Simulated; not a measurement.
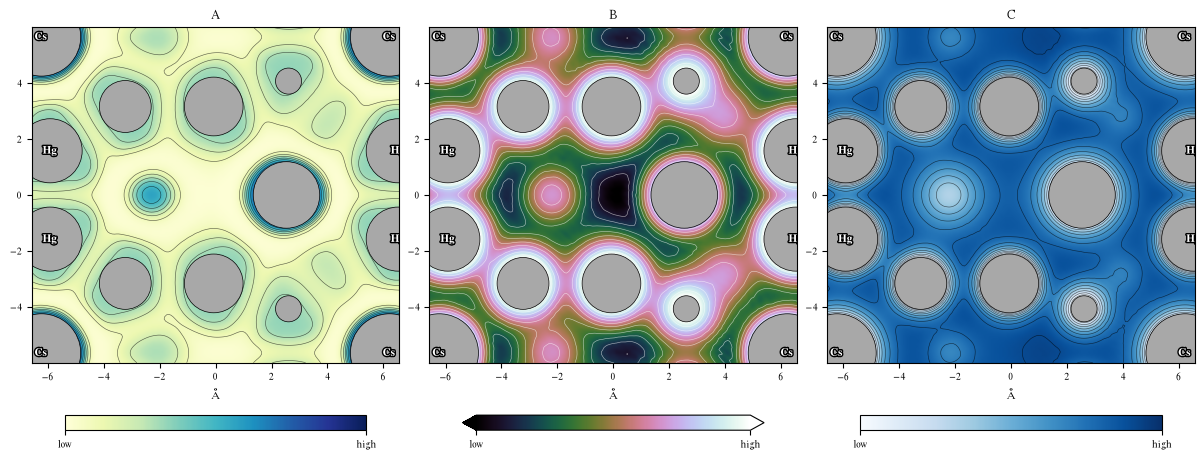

Cs5Hg19: 3 fields on the (100) plane of the conventional cell, with unlabelled colour scales. Grey discs cover the atomic cores.

Space group I4/m; a structure from a database of computed crystals, not necessarily the ambient phase; started from the database_87 prototype, which need not be the ambient phase; computed without spin polarisation.

These are results of DFT PBE, scalar-relativistic, plane waves, PAW, not measurements.

```yaml
crystal:
  lattice:
    - [12.44559, 0.00000, 0.00000]
    - [0.00000, 12.44559, 0.00000]
    - [0.00000, 0.00000, 11.29758]
  atoms:
    - { symbol: Cs, position: [0.17784, 0.38158, 0.50000] }
    - { symbol: Cs, position: [0.67784, 0.88158, 0.00000] }
    - { symbol: Cs, position: [0.11842, 0.67784, 0.00000] }
    - { symbol: Cs, position: [0.61842, 0.17784, 0.50000] }
    - { symbol: Cs, position: [0.88158, 0.32216, 0.00000] }
    - { symbol: Cs, position: [0.38158, 0.82216, 0.50000] }
    - { symbol: Cs, position: [0.32216, 0.11842, 0.00000] }
    - { symbol: Cs, position: [0.82216, 0.61842, 0.50000] }
    - { symbol: Cs, position: [0.00000, 0.00000, 0.50000] }
    - { symbol: Cs, position: [0.50000, 0.50000, 0.00000] }
    - { symbol: Hg, position: [0.29746, 0.11255, 0.63974] }
    - { symbol: Hg, position: [0.79746, 0.61255, 0.13974] }
    - { symbol: Hg, position: [0.38745, 0.79746, 0.13974] }
    - { symbol: Hg, position: [0.88745, 0.29746, 0.63974] }
    - { symbol: Hg, position: [0.61255, 0.20254, 0.13974] }
    - { symbol: Hg, position: [0.11255, 0.70254, 0.63974] }
    - { symbol: Hg, position: [0.20254, 0.38745, 0.13974] }
    - { symbol: Hg, position: [0.70254, 0.88745, 0.63974] }
    - { symbol: Hg, position: [0.20254, 0.38745, 0.86026] }
    - { symbol: Hg, position: [0.70254, 0.88745, 0.36026] }
    - { symbol: Hg, position: [0.11255, 0.70254, 0.36026] }
    - { symbol: Hg, position: [0.61255, 0.20254, 0.86026] }
    - { symbol: Hg, position: [0.88745, 0.29746, 0.36026] }
    - { symbol: Hg, position: [0.38745, 0.79746, 0.86026] }
    - { symbol: Hg, position: [0.29746, 0.11255, 0.36026] }
    - { symbol: Hg, position: [0.79746, 0.61255, 0.86026] }
    - { symbol: Hg, position: [0.00000, 0.50000, 0.25000] }
    - { symbol: Hg, position: [0.50000, 0.00000, 0.75000] }
    - { symbol: Hg, position: [0.50000, 0.00000, 0.25000] }
    - { symbol: Hg, position: [0.00000, 0.50000, 0.75000] }
    - { symbol: Hg, position: [0.41843, 0.32750, 0.72007] }
    - { symbol: Hg, position: [0.91843, 0.82750, 0.22007] }
    - { symbol: Hg, position: [0.17250, 0.91843, 0.22007] }
    - { symbol: Hg, position: [0.67250, 0.41843, 0.72007] }
    - { symbol: Hg, position: [0.82750, 0.08157, 0.22007] }
    - { symbol: Hg, position: [0.32750, 0.58157, 0.72007] }
    - { symbol: Hg, position: [0.08157, 0.17250, 0.22007] }
    - { symbol: Hg, position: [0.58157, 0.67250, 0.72007] }
    - { symbol: Hg, position: [0.08157, 0.17250, 0.77993] }
    - { symbol: Hg, position: [0.58157, 0.67250, 0.27993] }
    - { symbol: Hg, position: [0.32750, 0.58157, 0.27993] }
    - { symbol: Hg, position: [0.82750, 0.08157, 0.77993] }
    - { symbol: Hg, position: [0.67250, 0.41843, 0.27993] }
    - { symbol: Hg, position: [0.17250, 0.91843, 0.77993] }
    - { symbol: Hg, position: [0.41843, 0.32750, 0.27993] }
    - { symbol: Hg, position: [0.91843, 0.82750, 0.77993] }
    - { symbol: Hg, position: [0.00000, 0.00000, 0.00000] }
    - { symbol: Hg, position: [0.50000, 0.50000, 0.50000] }
```

**Match the panels to the quantities (electron localisation function, electrostatic potential energy of an electron and valence pseudo-density).**

Panel A: electron localisation function. Panel B: valence pseudo-density. Panel C: electrostatic potential energy of an electron (low next to the atoms, rising into the space between them). From the grid: Hg–Hg (3.16 Å): the density is about 0.18 e/Å³ at the midpoint; the ELF is about 0.20 at the midpoint: no shared electron pair shows on this line.

Timing: a run of the PBE cell relaxation behind this (24 atoms in its input) took 6.1 min of wall time on 8 threads of Arm Neoverse N1, with a peak memory of 9.9 GiB. Launch command: `dft run input.yaml --threads 8 --pin off --max-ram 20480MiB --backend cpu --events-out ev --progress --plain --runs-dir out`. The host was shared, so the time is rough. The program was a development build.
